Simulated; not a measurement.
**A series of single points on Al**

System: Al (I4/mmm, 1 atom in the cell).
Method: DFT LDA, scalar-relativistic, plane waves, PAW, no spin polarisation.

The 5 runs differ only in the geometry, by a strain of the cell at fixed fractional positions. Against run 3, the strain is εxx = η and εyy = η. The structure derives from a Materials Project entry.

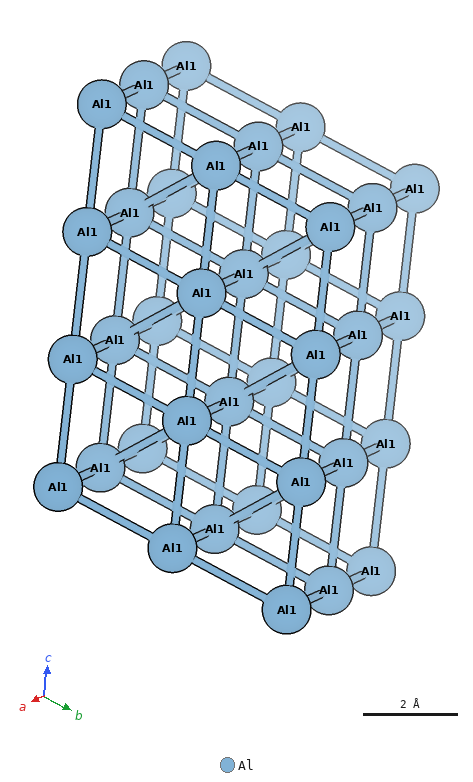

Figure 1. The structure of run 3 (ball-and-stick view of the cell of the calculation, repeated 2 × 2 × 3, seen slightly off an axis; atoms are numbered from 1 in the order of the input).

### Input of run 3
```yaml
crystal:
  lattice:
    - [-1.59121869, 1.59121869, 1.6309991572]
    - [1.59121869, -1.59121869, 1.6309991572]
    - [1.59121869, 1.59121869, -1.6309991572]
  atoms:
    - { symbol: Al, position: [0.0, 0.0, 0.0] }
basis:
  ecutwfc: 420
kpoints:
  mp_grid: { grid: [20, 20, 20] }
hamiltonian:
  xc: lda
scf:
  occupations: { method: gaussian, width: 0.15 }
output:
  forces: true
  stress: true
  eigenvalues: true
```

Lattice vectors (Å) and fractional positions of run 3:
```
  -1.591219    1.591219    1.630999
   1.591219   -1.591219    1.630999
   1.591219    1.591219   -1.630999
Al  0.000000  0.000000  0.000000
```

Run 2 differs from it as follows:
```diff
-    - [-1.59121869, 1.59121869, 1.6309991572]
-    - [1.59121869, -1.59121869, 1.6309991572]
-    - [1.59121869, 1.59121869, -1.6309991572]
+    - [-1.5514382228, 1.5514382228, 1.6309991572]
+    - [1.5514382228, -1.5514382228, 1.6309991572]
+    - [1.5514382228, 1.5514382228, -1.6309991572]
```

### Results, with one run withheld

```tsv
run	strain parameter η (%)	free energy per atom, from the lowest run given (meV)	pressure (GPa)
1	−5.0000	17.43	7.35
2	−2.5000	?	?
3	0.0000	0.00	−1.37
4	2.5000	15.97	−4.31
5	5.0000	45.29	−6.66
```

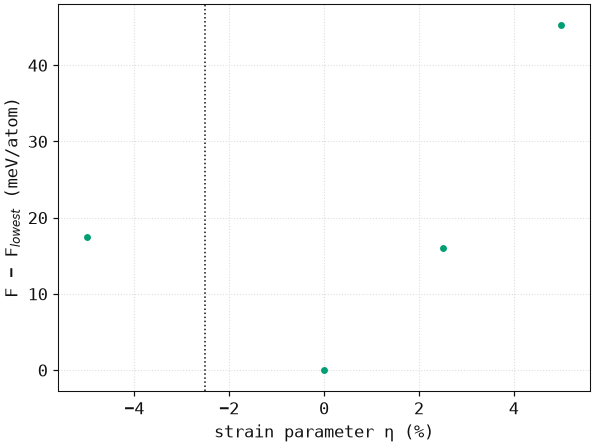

Figure 2. Free energy per atom of the runs given; the dotted line marks run 2.

Fit the runs given and predict run 2.

A quadratic polynomial in the coordinate, fitted to the 4 runs given, misses them by at most 0.68 meV per atom. With x = η − 0.6250, it reads F = 2.7542 + 4.3667 x + 1.2375 x² (meV per atom). At run 2 it gives 1.19 meV per atom, and the run itself gives −0.58. The fit has its minimum at η = −1.1393 %.

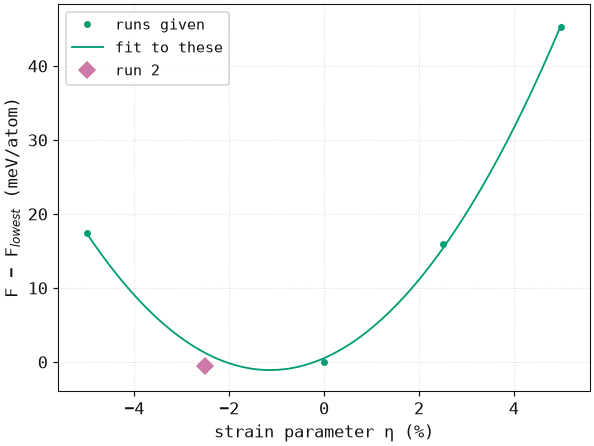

Figure 3. The fit and the withheld run.

### Output, shortened to warnings, some set-up lines, iterations and results (run 2)
```
Basis set: ecut = 420 eV, 321 PW (Γ)
Symmetry: 16 space group operations
k-points: 641 of 8000
Initial density: superposition of atomic densities (neutral atoms: chi_scale 0, normalization atom), corrected by the library's trained network
[...]
SCF iter   1: F=—  HF=-512.780421 eV  |F-HF|=—  |Δ(HF+E_count)|=         —  Δρ=3.07e-3  dr2=1.40e-3  ethr=1.77e-3  ⟨swp⟩=4.8  Hψ=34129  notcnv=0
SCF iter   2: F=—  HF=-512.779953 eV  |F-HF|=—  |Δ(HF+E_count)|=   4.68e-4  Δρ=1.38e-3  dr2=2.77e-4  ethr=4.65e-5  ⟨swp⟩=1.0  Hψ=8974  notcnv=0
SCF iter   3: F=—  HF=-512.779843 eV  |F-HF|=—  |Δ(HF+E_count)|=   1.10e-4  Δρ=3.12e-5  dr2=5.22e-8  ethr=9.22e-6  ⟨swp⟩=2.0  Hψ=4508  notcnv=0
SCF iter   4: F=—  HF=-512.779843 eV  |F-HF|=—  |Δ(HF+E_count)|=   1.71e-7  Δρ=4.20e-6  dr2=7.12e-10  ethr=1.74e-9  ⟨swp⟩=1.1  Hψ=3695  notcnv=0
SCF iter   5: F=-512.779843 eV  HF=-512.779843 eV  |F-HF|=1.14e-13  |Δ(HF+E_count)|=  9.23e-10  Δρ=8.04e-8  dr2=4.08e-13  ethr=2.37e-11  ⟨swp⟩=2.0  Hψ=4549  notcnv=0
SCF iter   6: F=-512.779843 eV  HF=-512.779843 eV  |F-HF|=1.14e-13  |Δ(HF+E_count)|=  2.27e-13  Δρ=4.16e-9  dr2=7.99e-16  ethr=1.00e-12  ⟨swp⟩=2.3  Hψ=12863  notcnv=0
SCF 1 converged in 6 iterations: F = -512.779843 eV  dr2 = 7.99e-16
SCF converged after 6 iterations
Free energy (F): -512.779843 eV
Harris-Foulkes:  -512.779843 eV  (|F-HF|=1.14e-13)
Internal energy: -512.774404 eV  (E = F + TS)
E sigma→0 (E₀):  -512.777124 eV
Entropy (-TS):   -0.005440 eV (-5.440 meV/atom)
Fermi energy:    8.251558 eV
--- Per-component energies (eV) ---
  E_band       = 11.223091
  E_kinetic    = 23.537046
  E_local      = 10.070130  (includes V_loc(G=0)·N_el)
  E_nonlocal   = 11.234104
  E_hartree    = 0.071692
  E_xc         = -39.664254
  E_vxc        = -29.695994  (∫ρ·V_xc dr)
  E_paw        = -443.338487  (= ΣΔE_a)
  E_vpaw       = -4.065575  (= ΣTr[D̂ρ^β])
  E_aug_tail   = -0.000004  (compensation charges beyond the density's cutoff)
  E_ewald      = -74.740347
  E_core_change = 0.055717  (= ΣΔE_core)
  E_smearing   = -0.005440  (= −TS)
  E_closure    = 0.000000  (closes the sum)
  Σ components = -512.779843   (vs F -512.779843, Δ=0.00e0)
--- Forces (eV/Å), atoms counted from 1 ---
  atom   1  Al    -0.00000000     0.00000000    -0.00000000
  max |Σ_I F_I| component: 1.23e-32 eV/Å
--- Stress (GPa, compression-positive) ---
        1.595620       0.000000       0.000000
        0.000000       1.595620       0.000000
        0.000000       0.000000       4.199369
  P = ⅓ Tr σ = 2.4635 GPa (24.635 kbar)
```

Run times: 5 timed runs behind this (LDA single point) took 2.7 to 6.3 s of wall time each (median 5.9 s), on one thread (processor not recorded). The program was a development build.
